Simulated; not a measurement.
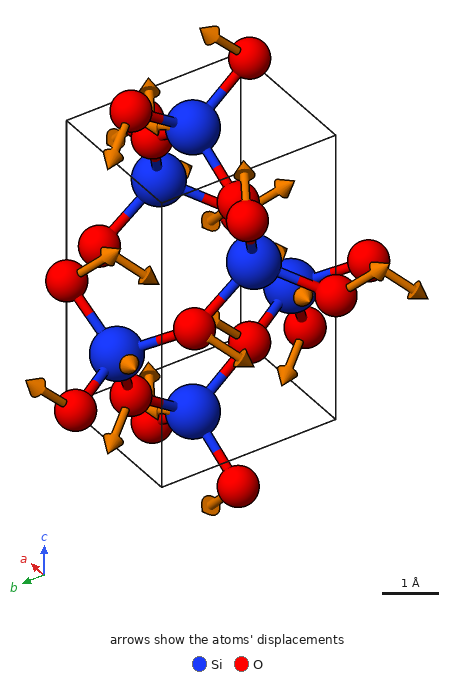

One vibrational mode of a crystal of SiO$_{2}$ at the zone centre. The orange arrows are the displacements of the atoms (eigenvector over the root of the mass), of arbitrary overall length and sign. Style: ball-and-stick. Shown: the cell of the calculation, from a free direction.

Method: DFT r2SCAN, scalar-relativistic, plane waves, PAW. Settings: plane-wave cutoff 500 eV; k-point mesh 6 × 6 × 4; occupations gaussian; smearing width 0.05 eV; no spin polarisation.

Frequencies are those without the non-analytic (LO–TO) term.

> What mode is this, and where does it lie in the spectrum?

This is the A₁ mode at 6.28 THz, optical level 2 of 16, counted from below, Raman-active by symmetry. Atoms of one kind move against one another, with no net shift of any sublattice; it mainly bends the O–Si bonds; the kinetic energy is shared as O 80 %, Si 20 %.

Run time: a run of the r2SCAN phonon calculation behind this took 2.8 min (wall time) on 2 threads of virtual AMD Turin (Zen 5), with a peak memory of 0.93 GiB. The host was shared, and the program was a development build.
